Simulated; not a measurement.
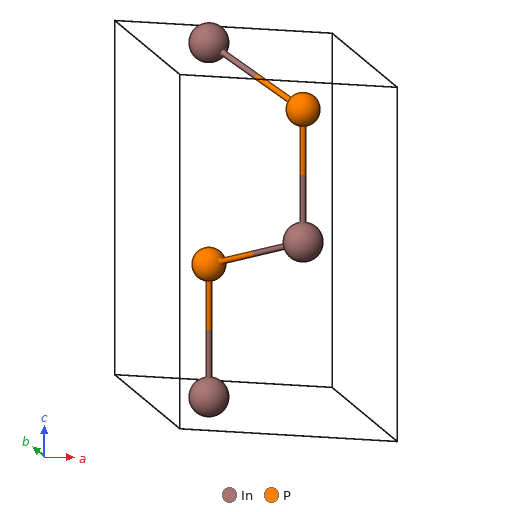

System: interstitial (added P) in InP. The picture shows the cell.

Starting cell:
```
CELL_PARAMETERS angstrom
4.20630 0.00000 0.00000
-2.10310 3.64270 0.00000
0.00000 0.00000 6.90510
ATOMIC_POSITIONS crystal
In 0.66667 0.33333 0.50020
In 0.33333 0.66667 0.00020
P 0.66667 0.33333 0.87480
P 0.33333 0.66667 0.37480
```

Calculation: charge states of a point defect in a periodic supercell, each relaxed, energies over the elements' standard states with the Fermi level at the host's valence band top, point-charge and potential alignment terms added, no band filling term, levels over that top; plane waves with PAW datasets; energies extrapolated to zero smearing. Level: PBE, allowed.

```csv
setting,value
host atoms in supercell,36
wave cutoff,420 eV
k mesh,2×2×2
occupations,Gaussian
smearing width,0.01 eV
k shift,"(0.5, 0.5, 0.5) (mesh steps)"
start displacement,0.06 Å
defect kind,interstitial
added element,P
defect place,"(0, 0, 0.1786) (fraction of the host cell vector)"
host gap,0.501 eV
static dielectric xx yy zz,"(13.9, 13.9, 14.91)"
```

Describe the result: the formation energy of each charge state against the Fermi level.

The stable charge changes at 0.16 eV (+2/+1) above the valence band top. Of the charges run, the lowest is +2 at the valence band top, +1 at mid-gap and +1 at the conduction band bottom, 0.50 eV higher. With the Fermi level at mid-gap the formation energy is 2.6 eV against the elements' standard states.

```tsv
charge	formation energy with the Fermi level at the valence band top (eV)
+3	2.46
+2	2.21
+1	2.37
0	3.28
```

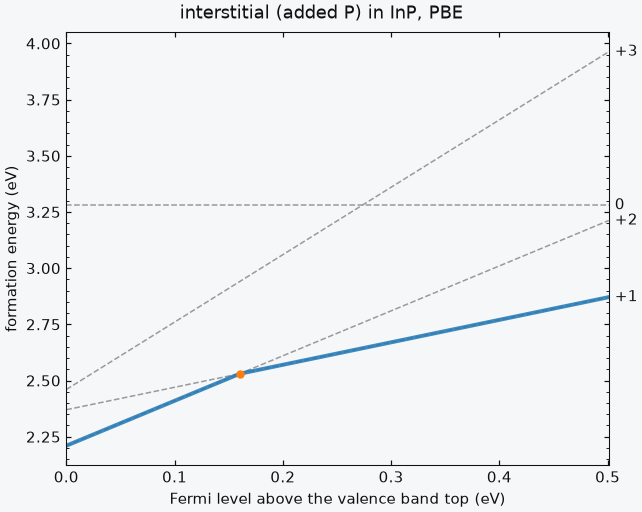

The thick line follows the lowest charge state; the axis spans the host's computed gap.

Limits of the calculation: a crossing between the sampled k points may be missed; charged cell in a neutralising background; coarse k mesh; fractional moment from partly filled bands; narrow smearing for a metal; random start near the defect, other minima possible; small supercell.

Wall time of the runs: PBE single point (36 atoms), 18 s on 4 threads of Intel Xeon Platinum 8175M (Skylake/Cascade Lake); PBE relaxation (4 runs, 37 atoms), 3.2 to 14 min each on 4 threads of Arm Neoverse V1. Launch command: `dft run input.yaml --threads 4 --pin off --max-ram 10240MiB --backend cpu --events-out ev --progress --plain --runs-dir out`. This isn't a like-for-like benchmark. The machines were shared with other jobs. The program was a development build.
